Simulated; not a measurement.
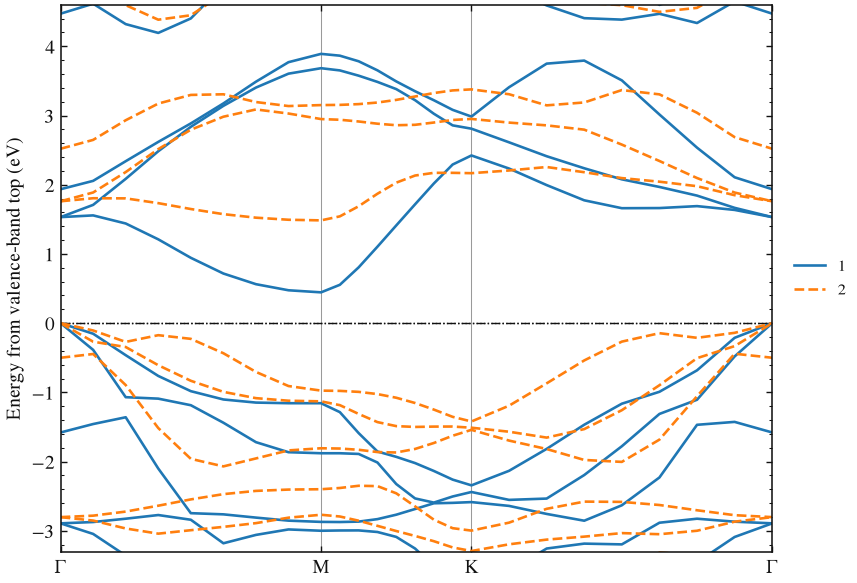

Band structures of HfSeS (slab), 3 atoms in the cell, in two conditions, on a common k axis. Each is counted from its own valence-band top. DFT PBE+D3(BJ), scalar-relativistic, plane waves, PAW, no spin polarisation.

> Which set of bands belongs to which condition: +7 % biaxial strain or −2 % biaxial strain?

1: −2 % biaxial strain; 2: +7 % biaxial strain. With −2 % biaxial strain the gap along the path is 0.45 eV, indirect; with +7 % biaxial strain the gap along the path is 1.48 eV, indirect.

The top valence band spans 2.3 eV in the first set and 1.4 eV in the second.

Spin-orbit coupling is left out, which matters for Hf.

Cost: of two timed runs behind this (PBE+D3(BJ) relaxation; inputs of 3 atoms), the shorter took 42 s of wall time and the longer 49 s, on one thread (processor not recorded). The program was a development build.
